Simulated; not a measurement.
## Single-point calculation of TaN

TaN (I4/mmm, 2 atoms in the cell), computed with DFT PBE, scalar-relativistic, plane waves, PAW, no spin polarisation.

The structure derives from an entry of the Crystallography Open Database. It belongs to a series of runs on one base structure; here: strain +0.000 along x and y, +0.025 along z, atoms carried along. Figures and captions count atoms from 1; the log counts them from 0 in places.

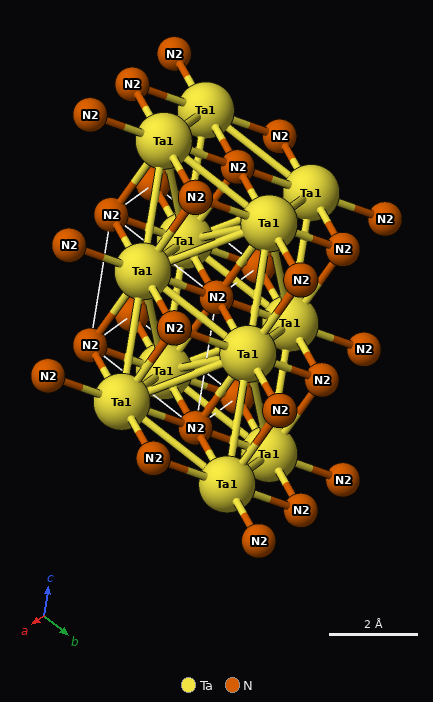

**Figure 1.** The structure (ball-and-stick view of the reduced cell, repeated 2 × 2 × 2, seen slightly off an axis; atoms are numbered from 1 in the order of the input). An atom can appear more than once, as a periodic image.

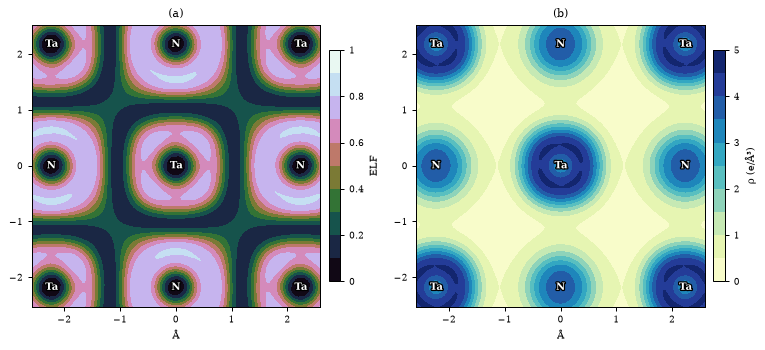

**Figure 2.** (a) ELF; (b) valence charge density (pseudo) on the (110) plane of the conventional cell. The section cuts through Ta and N sites. Ta–N (2.18 Å): ρ at the midpoint is about 0.57 e/Å³; the ELF is about 0.15 at the midpoint; no shared pair; the contact is polar. Ta–N (2.23 Å): ρ is about 0.5 e/Å³ halfway; the ELF is about 0.15 at the midpoint; no shared pair; the contact is polar. Away from the nuclei the density in this plane falls to 0.23 e/Å³ at its lowest. The strong features right at Ta lie inside the PAW spheres (semicore, d or f shells) and say nothing about bonding. In a PAW calculation such maps are meaningful between the atoms, not at the nuclei.

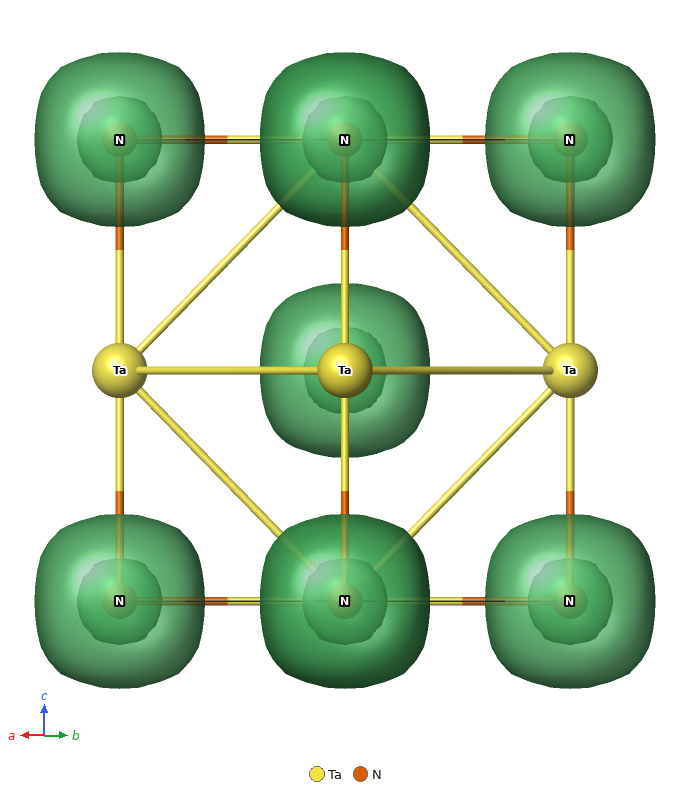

**Figure 3.** Isosurface of the electron localisation function at 0.65 (green), seen along [110]. Only the valence region is drawn (cores and ρ < 0.01 e/Å³ removed). Sticks mark near contacts. The outline is the cell set on symmetry axes. Values along some short contacts: Ta–N (2.18 Å): the ELF is about 0.15 at the midpoint (no shared pair; the contact is polar). Ta–Ta (3.08 Å): the ELF is about 0.20 at the midpoint (no localised pair between them).

The input and output of the run follow.

### Input file
```yaml
crystal:
  lattice:
    - [0.0, 2.179, 2.233475]
    - [2.179, 0.0, 2.233475]
    - [2.179, 2.179, 0.0]
  atoms:
    - { symbol: Ta, position: [0.5, 0.5, 0.5] }
    - { symbol: "N", position: [0.0, 0.0, 0.0] }
basis:
  ecutwfc: 420
kpoints:
  mp_grid: { grid: [18, 18, 18] }
hamiltonian:
  xc: pbe
scf:
  occupations: { method: gaussian, width: 0.15 }
output:
  forces: true
  stress: true
  eigenvalues: true
  write_density: true
  write_potential: true
  elf: true
  volumetric_format: npy
```

Run as:
```bash
dft run input.yaml --threads 1 --pin off --max-ram 2560MiB --backend cpu --events-out ev --progress --plain --runs-dir out
```

### The program's output
```
Engine: dft, x86_64-unknown-linux-gnu
Pseudopotentials: kind: paw
Pseudopotential: Ta, paw, valence charge 13, recommended cutoff 420 eV (normal), Ta.paw
Pseudopotential: N, paw, valence charge 5, recommended cutoff 420 eV (normal), N.paw
Functional definition: PBE
  parameter kappa = 0.804
  parameter beta = 0.06672455060314922
  exchange = pbe_x(kappa = kappa, mu = beta*pi^2/3)
  correlation = pbe_c(beta = beta)
Crystal: 2 atoms, lattice volume = 21.209 Å³
Basis set: ecut = 420 eV, 411 PW (Γ), exchange–correlation on 48×48×48 points (8 copies of the dense FFT grid, shifted against one another)
Bands: 13, of which v1, the nominal top of the filled ones, is band 9 counted from 1 (8 counted from 0)
Symmetry: 16 space group operations
Space group: I4/mmm (ITA 139), of the structure as read, at distance tolerance 2.8e-5 Å
k-points: 480 of 5832
Non-local potential: Ta, projectors of the file, l = 0: 3, l = 1: 2, l = 2: 2, l = 3: 1
Non-local potential: N, projectors of the file, l = 0: 2, l = 1: 2, l = 2: 1
PAW form: soft (Blöchl's): semilocal exchange-correlation on the pseudo side does not see the compensation charge
PAW one-centre angular grid: Ta, 590 points (default); XC on 64 Gauss nodes
PAW one-centre angular grid: N, 110 points (default); XC on 64 Gauss nodes
Initial density: superposition of atomic densities (neutral atoms: chi_scale 0, normalization atom), corrected by the library's trained network
Initial wavefunctions: pseudopotential atomic-orbital guess
Functional: x = pbe(κ = 0.804, μ = 0.2195149727645171), c = pbe(β = 0.06672455060314922)
SCF iter   1: F=—  HF=-10317.901975 eV  |F-HF|=—  |Δ(HF+E_count)|=         —  Δρ=2.25e-3  dr2=7.01e-4  ethr=1.77e-3  ⟨swp⟩=5.2  Hψ=72551  notcnv=0  defer=138
automatic band count: the SCF goes on with 17 bands, as 13 were too few: the levels above may hold too much charge
preconditioner: auto → none  [metal: Δε(μ)=0.005 eV  Ē_g=15.583 eV  σ=0.150 eV  W_gap=0.02  n_scr=8 (ndim 8)  ℏωp=25.5 eV  f_vac=0.000  D(μ)=0.85/eV (n_scr^D=8)  sad-step TF]
SCF iter   2: F=—  HF=-10317.901527 eV  |F-HF|=—  |Δ(HF+E_count)|=   4.47e-4  Δρ=1.34e-3  dr2=2.75e-4  ethr=3.89e-6  ⟨swp⟩=2.2  Hψ=13731  notcnv=0  defer=138
SCF iter   3: F=—  HF=-10317.901587 eV  |F-HF|=—  |Δ(HF+E_count)|=   5.97e-5  Δρ=2.94e-4  dr2=1.29e-5  ethr=1.53e-6  ⟨swp⟩=2.2  Hψ=9655  notcnv=0  defer=138
SCF iter   4: F=—  HF=-10317.901582 eV  |F-HF|=—  |Δ(HF+E_count)|=   5.01e-6  Δρ=1.35e-4  dr2=2.59e-6  ethr=7.19e-8  ⟨swp⟩=1.2  Hψ=7363  notcnv=0  defer=138
iter 5 did not close the SCF: its close was put off for the readings that it lacked (scf_convergence_deferred on its scf_iter line)
SCF iter   5: F=-10317.901582 eV  HF=-10317.901582 eV  |F-HF|=9.45e-9  |Δ(HF+E_count)|=   2.93e-7  Δρ=9.93e-6  dr2=1.54e-8  ethr=1.44e-8  ⟨swp⟩=1.8  Hψ=7877  notcnv=0  defer=138
SCF iter   6: F=-10317.901582 eV  HF=-10317.901582 eV  |F-HF|=9.80e-10  |Δ(HF+E_count)|=   3.05e-9  Δρ=4.97e-6  dr2=1.93e-9  ethr=8.54e-11  ⟨swp⟩=9.0  Hψ=45733  notcnv=0
SCF 1 converged in 6 iterations: F = -10317.901582 eV  dr2 = 1.93e-9
  greatest PAW one-centre occupation: 0.999 electrons in one spin orbital (limit 2), on the Ta atom at site 0 (counted from 0), in its partial waves of l = 0
SCF converged after 6 iterations
Free energy (F): -10317.901582 eV
Harris-Foulkes:  -10317.901582 eV  (|F-HF|=9.80e-10)
Internal energy: -10317.892009 eV  (E = F + TS)
E sigma→0 (E₀):  -10317.896796 eV
Entropy (-TS):   -0.009573 eV (-4.786 meV/atom)
Fermi energy:    21.781249 eV
--- Per-component energies (eV) ---
  E_band       = -43.152512
  E_kinetic    = 501.686931
  E_local      = -582.034357  (includes V_loc(G=0)·N_el)
  E_nonlocal   = 60.083000
  E_hartree    = 196.430730
  E_xc         = -280.329725
  E_vxc        = -282.918601  (∫ρ·V_xc dr)
  E_paw        = -8524.427269  (= ΣΔE_a)
  E_vpaw       = -132.831033  (= ΣTr[D̂ρ^β])
  E_aug_tail   = 0.000224  (compensation charges beyond the density's cutoff)
  E_ewald      = -1689.301544
  E_smearing   = -0.009573  (= −TS)
  E_closure    = 0.000000  (closes the sum)
  Σ components = -10317.901582   (vs F -10317.901582, Δ=0.00e0)
--- Forces (eV/Å), atoms counted from 1 ---
  atom   1  Ta     0.00000000     0.00000000    -0.00000000
  atom   2  N     -0.00000000    -0.00000000     0.00000000
  max |Σ_I F_I| component: 2.37e-29 eV/Å
--- Stress (GPa, compression-positive) ---
       10.686267       0.000000       0.000000
        0.000000      10.686267       0.000000
        0.000000       0.000000      -3.743961
  P = ⅓ Tr σ = 5.8762 GPa (58.762 kbar)
--- Band table (eV; the first three rows and the last of 480) ---
  k-point 0: bands = ["-47.6886", "-13.9482", "-13.9338", "-13.9338", "2.8956", "17.8612", "17.9637", "17.9637", "19.4670", "19.7683", "19.7683", "21.5548", "22.0241", "23.4264", "30.9478", "45.6461", "45.6461"]
  k-point 1: bands = ["-47.6868", "-13.9684", "-13.9448", "-13.9358", "2.9705", "17.4953", "17.6329", "17.6932", "19.6378", "19.8853", "19.9242", "21.8627", "22.3413", "23.6601", "31.1801", "44.4483", "45.1248"]
  k-point 2: bands = ["-47.6819", "-14.0474", "-13.9551", "-13.9416", "3.1888", "16.6261", "17.0163", "17.0925", "19.9800", "20.1713", "20.2001", "22.6359", "23.1399", "24.2760", "31.8358", "42.5145", "43.8390"]
  k-point 479: bands = ["-47.6168", "-14.6732", "-14.1993", "-14.1993", "4.1068", "14.9398", "16.3189", "17.1985", "17.1985", "23.9054", "25.3364", "25.3364", "26.2808", "28.5607", "30.6749", "37.7614", "37.7614"]
```

### Results in brief

| quantity | value |
| --- | --- |
| outcome | converged |
| space group (tolerance 0.01 Å) | I4/mmm (139) |
| electrons treated | 18 |
| free energy | −10317.9016 eV |
| Fermi energy | 21.781 eV |
| gap on the k-point mesh | none (metallic) |
| pressure | 5.88 GPa |
| largest force (length of the vector) | under 0.001 eV/Å |
| hardware | 1 thread of Intel Xeon @ 2.50GHz (Skylake/Cascade Lake), 192 GiB of memory available, shared host |
| wall time | 20 s |
| peak memory | 0.5 GiB |

### Notes

Spin–orbit coupling is left out, which matters for Ta.
